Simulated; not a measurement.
Here is a crystal structure:

```cif
data_structure
_symmetry_space_group_name_H-M 'P 1'
_symmetry_Int_Tables_number 1
_cell_length_a 5.6332
_cell_length_b 5.6332
_cell_length_c 5.6332
_cell_angle_alpha 90.000
_cell_angle_beta 90.000
_cell_angle_gamma 90.000
_cell_volume 178.76
loop_
_atom_site_label
_atom_site_type_symbol
_atom_site_fract_x
_atom_site_fract_y
_atom_site_fract_z
_atom_site_occupancy
Zn1 Zn 0.00000 0.00000 0.00000 1
Se1 Se 0.25000 0.75000 0.25000 1
Zn2 Zn 0.00000 0.50000 0.50000 1
Se2 Se 0.25000 0.25000 0.75000 1
Zn3 Zn 0.50000 0.00000 0.50000 1
Se3 Se 0.75000 0.75000 0.75000 1
Zn4 Zn 0.50000 0.50000 0.00000 1
Se4 Se 0.75000 0.25000 0.25000 1
```

### Summarise the structure in words.

Its composition is ZnSe. It belongs to space group F-43m (No. 216) and has a face-centred cubic lattice. The arrangement is known as zinc blende (sphalerite type). The cell comprises 4 formula units: 4 Zn, 4 Se. Zn is linked to four Se in a tetrahedral arrangement at 2.44 Å. Each Se atom is coordinated by four Zn in a tetrahedral arrangement at 2.44 Å. The bonds build a three-dimensional framework.

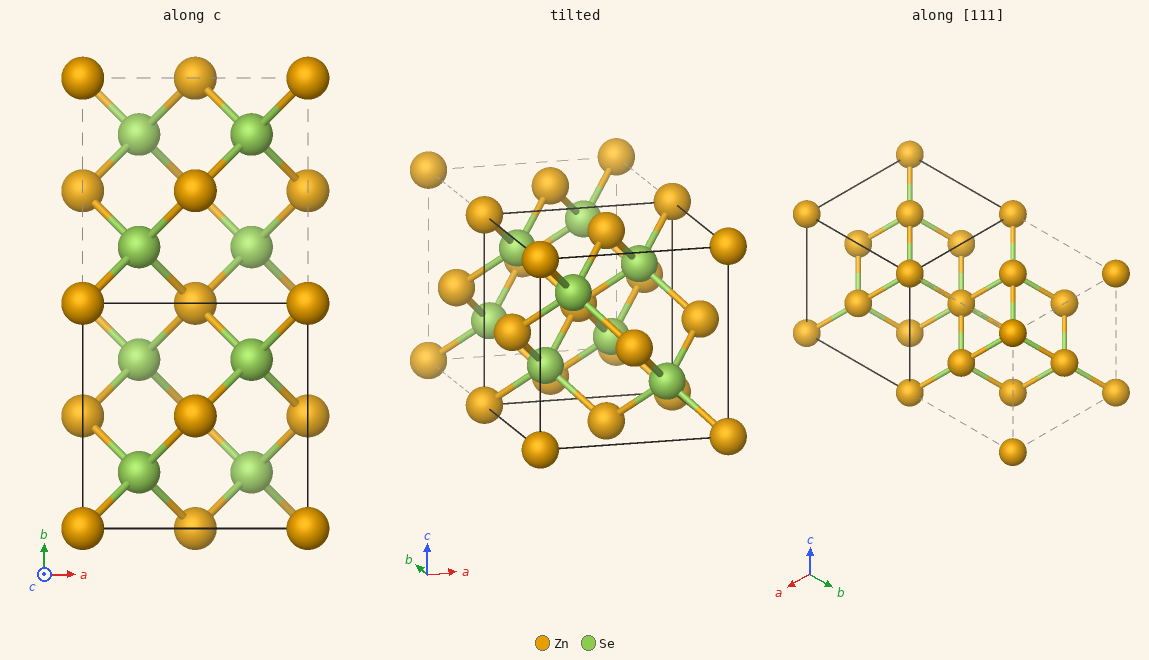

The crystal in a ball-and-stick representation, seen along the c axis, slightly off an axis and along [111]. The solid frame is a single conventional unit cell within a 1×2×1 block. Colours: zinc orange, selenium green.

The starting point was a structure as deposited in the Crystallography Open Database. Earlier steps of the study may have refined or changed the cell and positions. The program was used for an electronic-structure calculation on it.

Timing: the PBEsol single point behind this (8 atoms in its input) took 14 s of wall time on one thread of Intel Xeon 6975P-C (Granite Rapids), with a peak memory of 0.51 GiB. Command: `dft run input.yaml --threads 1 --pin off --max-ram 2560MiB --backend cpu --events-out ev --progress --plain --runs-dir out`. The host was shared, so the time is rough. The program was a development build.
